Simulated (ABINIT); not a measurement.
**Run report: HgTe, geometry relaxation (part 1 of 2)**

The run: geometry relaxation of HgTe (F-43m, 2 atoms in the cell). Method and program: Kohn-Sham DFT of a periodic cell, LDA, PseudoDojo NC SR LDA v0.4.1 standard, no spin polarisation (ABINIT 10.8.3).

The structure derives from an entry of the Crystallography Open Database.

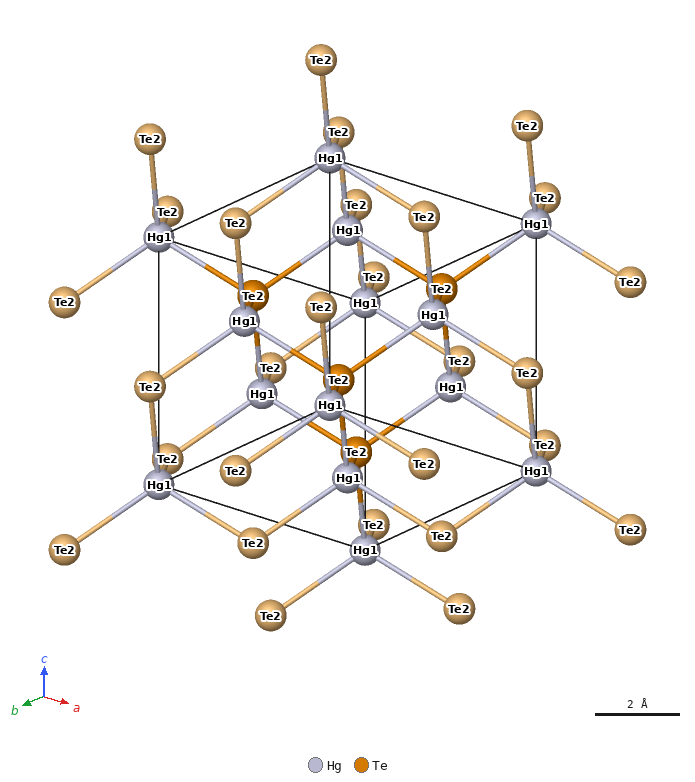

The structure as given in the input (ball-and-stick view of the cell 4 times as large as that of the calculation, set on its symmetry axes, seen at an oblique angle; neighbours outside the cell are drawn fainter; atoms are numbered from 1 in the order of the input). An atom can appear more than once, as a periodic image.

Results in brief

| quantity | value |
| --- | --- |
| outcome | converged |
| space group (tolerance 0.01 Å) | F-43m (216) |
| electrons treated | 36 |
| free energy | −7384.0847 eV |
| Fermi energy | 4.710 eV |
| gap on the k-point mesh | none (metallic) |
| pressure | 0.00 GPa |
| final volume | 66.92 Å³ |
| largest force (length of the vector) at the end | under 0.001 eV/Å |
| final cell | a = 4.557 Å, b = 4.557 Å, c = 4.557 Å, α = 60.00°, β = 60.00°, γ = 60.00° |
| hardware | 4 threads of AMD EPYC (Zen 5), 32 GiB of memory available, shared host |

Notes

Spin–orbit coupling is left out, which matters for Hg.

Input
```
# Pseudopotentials
pp_dirpath "./"
pseudos "Hg.upf, Te.upf"

# Structure
acell 3*1.0 Angstrom
rprim
     0.0000000000     3.2145000000     3.2145000000
     3.2145000000     0.0000000000     3.2145000000
     3.2145000000     3.2145000000     0.0000000000
ntypat 2
znucl 80 52
natom 2
typat 1 2
chkprim 0
chksymtnons 0
tolsym 1.0e-6
xred
            0.0            0.0            0.0
            3/4            3/4            3/4

# Plane-wave basis
ecut 1088.455450 eV
ecutsm 0.5

# k points
kptopt 1
ngkpt 5 5 5
nshiftk 1
shiftk 0.0 0.0 0.0

# Exchange and correlation
ixc 7

# Bands and occupations
nband 22
occopt 3
tsmear 0.05 eV

# SCF cycle
nstep 80
tolvrs 1.0e-12

# Output
iomode 3
prteig 0
prtebands 0
prtwf 0
prtden 0

# Relaxation
ionmov 2
optcell 2
ntime 50
tolmxf 2.0e-5
dilatmx 1.08
```

Run as:
```bash
mpirun --bind-to none -np 4 abinit run.abi > log 2>&1
```

The program's output
```
.Version 10.8.3 of ABINIT
 Symmetries : space group F-4 3 m (#216); Bravais cF (face-center cubic)
================================================================================
 Values of the parameters that define the memory need of the present run
     intxc =       0    ionmov =       2      iscf =       7    lmnmax =       7
     lnmax =       7     mgfft =      54  mpssoang =       4    mqgrid =    3001
     natom =       2  nloc_mem =       1    nspden =       1   nspinor =       1
    nsppol =       1      nsym =      24    n1xccc =    2501    ntypat =       2
    occopt =       3   xclevel =       1
       mpw =        6850          nfft =      157464          nkpt =          10
================================================================================
================================================================================

--------------------------------------------------------------------------------
------------- Echo of variables that govern the present computation ------------
--------------------------------------------------------------------------------
 -outvars: echo values of preprocessed input variables --------
            acell      1.8897261259E+00  1.8897261259E+00  1.8897261259E+00 Bohr
              amu      2.00590000E+02  1.27600000E+02
          chkprim           0
      chksymtnons           0
          dilatmx      1.08000000E+00
             ecut      4.00000000E+01 Hartree
           ecutsm      5.00000000E-01 Hartree
           ionmov           2
              ixc           7
         kptrlatt        5    0    0      0    5    0      0    0    5
          kptrlen      4.29533756E+01
            natom           2
            nband          22
            ngfft          54      54      54
             nkpt          10
            nstep          80
             nsym          24
            ntime          50
           ntypat           2
           occopt           3
          optcell           2
           prtden           0
        prtebands           0
           prteig           0
            prtwf           0
            rprim      0.0000000000E+00  3.2145000000E+00  3.2145000000E+00
                       3.2145000000E+00  0.0000000000E+00  3.2145000000E+00
                       3.2145000000E+00  3.2145000000E+00  0.0000000000E+00
          spgroup         216
           tolmxf      2.00000000E-05
           tolsym      1.00000000E-06
           tolvrs      1.00000000E-12
           tsmear      1.83746611E-03 Hartree
            typat      1  2
           xangst      0.0000000000E+00  0.0000000000E+00  0.0000000000E+00
                       4.8217500000E+00  4.8217500000E+00  4.8217500000E+00
            xcart      0.0000000000E+00  0.0000000000E+00  0.0000000000E+00
                       9.1117869476E+00  9.1117869476E+00  9.1117869476E+00
             xred      0.0000000000E+00  0.0000000000E+00  0.0000000000E+00
                       7.5000000000E-01  7.5000000000E-01  7.5000000000E-01
            znucl       80.00000   52.00000

================================================================================

 chkinp: Checking input parameters for consistency.

================================================================================
== DATASET  1 ==================================================================

--- !DatasetInfo
iteration_state: {dtset: 1, }
dimensions: {natom: 2, nkpt: 10, mband: 22, nsppol: 1, nspinor: 1, nspden: 1, mpw: 6850, }
cutoff_energies: {ecut:  40.0, pawecutdg:  -1.0, }
electrons: {nelect:   3.60000000E+01, charge:   0.00000000E+00, occopt:   3.00000000E+00, tsmear:   1.83746611E-03, }
meta: {optdriver: 0, ionmov: 2, optcell: 2, iscf: 7, paral_kgb: 0, }
...

 Exchange-correlation functional for the present dataset will be:
  LDA: Perdew-Wang 92 LSD fit to Ceperley-Alder data - ixc=7
  J.P.Perdew and Y.Wang, PRB 45, 13244 (1992)

 Real(R)+Recip(G) space primitive vectors, cartesian coordinates (Bohr,Bohr^-1):
 R(1)=  0.0000000  6.0745246  6.0745246  G(1)= -0.0823110  0.0823110  0.0823110
 R(2)=  6.0745246  0.0000000  6.0745246  G(2)=  0.0823110 -0.0823110  0.0823110
 R(3)=  6.0745246  6.0745246  0.0000000  G(3)=  0.0823110  0.0823110 -0.0823110
 Unit cell volume ucvol=  4.4829809E+02 bohr^3
 Angles (23,13,12)=  6.00000000E+01  6.00000000E+01  6.00000000E+01 degrees

 getcut: wavevector=  0.0000  0.0000  0.0000  ngfft=  54  54  54
         ecut(hartree)=     46.656   => boxcut(ratio)=   2.04501

--- Pseudopotential description ------------------------------------------------
- pspini: atom type   1  psp file is ./Hg.upf
  80.00000  20.00000  180309                  znucl, zion, pspdat
12 -1012 3 -1 1232                            pspcod,pspxc,lmax,lloc,mmax
     nproj     2     2     2     1

- pspini: atom type   2  psp file is ./Te.upf
  52.00000  16.00000  180309                  znucl, zion, pspdat
12 -1012 2 -1 1278                            pspcod,pspxc,lmax,lloc,mmax
     nproj     2     2     2     0

   2.40211393E+03                                ecore*ucvol(ha*bohr**3)
--------------------------------------------------------------------------------

================================================================================

=== [ionmov= 2] Broyden-Fletcher-Goldfarb-Shanno method (forces)
================================================================================

--- Iteration: ( 1/50) Internal Cycle: (1/1)
--------------------------------------------------------------------------------

---SELF-CONSISTENT-FIELD CONVERGENCE--------------------------------------------

--- !BeginCycle
iteration_state: {dtset: 1, itime: 1, icycle: 1, }
solver: {iscf: 7, nstep: 80, nline: 4, wfoptalg: 0, }
tolerances: {tolvrs: 1.00E-12, }
...

     iter   Etot(hartree)      deltaE(h)  residm     vres2
 ETOT  1  -271.10660825155    -2.711E+02 1.524E-01 1.851E+02
 ETOT  2  -271.35603965313    -2.494E-01 1.105E-02 4.296E+01
 ETOT  3  -271.35999603938    -3.956E-03 1.330E-03 6.274E-01
 ETOT  4  -271.36008076187    -8.472E-05 3.516E-04 6.911E-02
 ETOT  5  -271.36008849920    -7.737E-06 1.070E-04 3.854E-03
 ETOT  6  -271.36008857057    -7.137E-08 4.056E-05 2.987E-04
 ETOT  7  -271.36008859166    -2.109E-08 2.625E-05 1.801E-05
 ETOT  8  -271.36008859395    -2.292E-09 9.695E-06 2.709E-07
 ETOT  9  -271.36008859397    -1.859E-11 6.371E-06 1.849E-08
 ETOT 10  -271.36008859397     2.501E-12 2.338E-06 5.594E-11
 ETOT 11  -271.36008859395     1.882E-11 1.552E-06 2.118E-12
 ETOT 12  -271.36008859396    -1.171E-11 5.671E-07 2.228E-14

 At SCF step   12       vres2   =  2.23E-14 < tolvrs=  1.00E-12 =>converged.

 Cartesian components of stress tensor (hartree/bohr^3)
  sigma(1 1)= -1.21663961E-05  sigma(3 2)=  0.00000000E+00
  sigma(2 2)= -1.21663961E-05  sigma(3 1)=  0.00000000E+00
  sigma(3 3)= -1.21663961E-05  sigma(2 1)=  0.00000000E+00

--- !ResultsGS
iteration_state: {dtset: 1, itime: 1, icycle: 1, }
comment   : Summary of ground state results
lattice_vectors:
- [  0.0000000,   6.0745246,   6.0745246, ]
- [  6.0745246,   0.0000000,   6.0745246, ]
- [  6.0745246,   6.0745246,   0.0000000, ]
lattice_lengths: [   8.59068,    8.59068,    8.59068, ]
lattice_angles: [ 60.000,  60.000,  60.000, ] # degrees, (23, 13, 12)
lattice_volume:   4.4829809E+02
convergence: {deltae: -1.171E-11, res2:  2.228E-14, residm:  5.671E-07, diffor: null, }
etotal    :  -2.71360089E+02
entropy   :   0.00000000E+00
fermie    :   1.76500795E-01
cartesian_stress_tensor: # hartree/bohr^3
- [ -1.21663961E-05,   0.00000000E+00,   0.00000000E+00, ]
- [  0.00000000E+00,  -1.21663961E-05,   0.00000000E+00, ]
- [  0.00000000E+00,   0.00000000E+00,  -1.21663961E-05, ]
pressure_GPa:   3.5795E-01
xred      :
- [  0.0000E+00,   0.0000E+00,   0.0000E+00, Hg]
- [  7.5000E-01,   7.5000E-01,   7.5000E-01, Te]
cartesian_forces: # hartree/bohr
- [ -0.00000000E+00,  -0.00000000E+00,  -0.00000000E+00, ]
- [ -0.00000000E+00,  -0.00000000E+00,  -0.00000000E+00, ]
force_length_stats: {min:   0.00000000E+00, max:   0.00000000E+00, mean:   0.00000000E+00, }
...

 Integrated electronic density in atomic spheres:
 ------------------------------------------------
 Atom  Sphere_radius  Integrated_density
    1        2.00000         16.52375989
    2        2.00000         11.95198237

---OUTPUT-----------------------------------------------------------------------

 Cartesian coordinates (xcart) [bohr]
  0.00000000000000E+00  0.00000000000000E+00  0.00000000000000E+00
  9.11178694759585E+00  9.11178694759585E+00  9.11178694759585E+00
 Reduced coordinates (xred)
  0.00000000000000E+00  0.00000000000000E+00  0.00000000000000E+00
  7.50000000000000E-01  7.50000000000000E-01  7.50000000000000E-01
 Cartesian forces (fcart) [Ha/bohr]; max,rms= 0.00000E+00 0.00000E+00 (free atoms)
 -0.00000000000000E+00 -0.00000000000000E+00 -0.00000000000000E+00
 -0.00000000000000E+00 -0.00000000000000E+00 -0.00000000000000E+00
 Gradient of E wrt nuclear positions in reduced coordinates (gred)
  0.00000000000000E+00  0.00000000000000E+00  0.00000000000000E+00
  0.00000000000000E+00  0.00000000000000E+00  0.00000000000000E+00
 Scale of Primitive Cell (acell) [bohr]
  1.88972612590778E+00  1.88972612590778E+00  1.88972612590778E+00
 Real space primitive translations (rprimd) [bohr]
  0.00000000000000E+00  6.07452463173057E+00  6.07452463173057E+00
  6.07452463173057E+00  0.00000000000000E+00  6.07452463173057E+00
  6.07452463173057E+00  6.07452463173057E+00  0.00000000000000E+00
 Unitary Cell Volume (ucvol) [Bohr^3]=  4.48298089408042E+02
 Angles (23,13,12)= [degrees]
  6.00000000000000E+01  6.00000000000000E+01  6.00000000000000E+01
 Lengths [Bohr]
  8.59067511916280E+00  8.59067511916280E+00  8.59067511916280E+00
 Stress tensor in cartesian coordinates (strten) [Ha/bohr^3]
 -1.21663961039058E-05  0.00000000000000E+00  0.00000000000000E+00
  0.00000000000000E+00 -1.21663961039093E-05  0.00000000000000E+00
  0.00000000000000E+00  0.00000000000000E+00 -1.21663961039024E-05
 Total energy (etotal) [Ha]= -2.71360088593963E+02

--- Iteration: ( 2/50) Internal Cycle: (1/1)
--------------------------------------------------------------------------------

---SELF-CONSISTENT-FIELD CONVERGENCE--------------------------------------------

--- !BeginCycle
iteration_state: {dtset: 1, itime: 2, icycle: 1, }
solver: {iscf: 7, nstep: 80, nline: 4, wfoptalg: 0, }
tolerances: {tolvrs: 1.00E-12, }
...
```
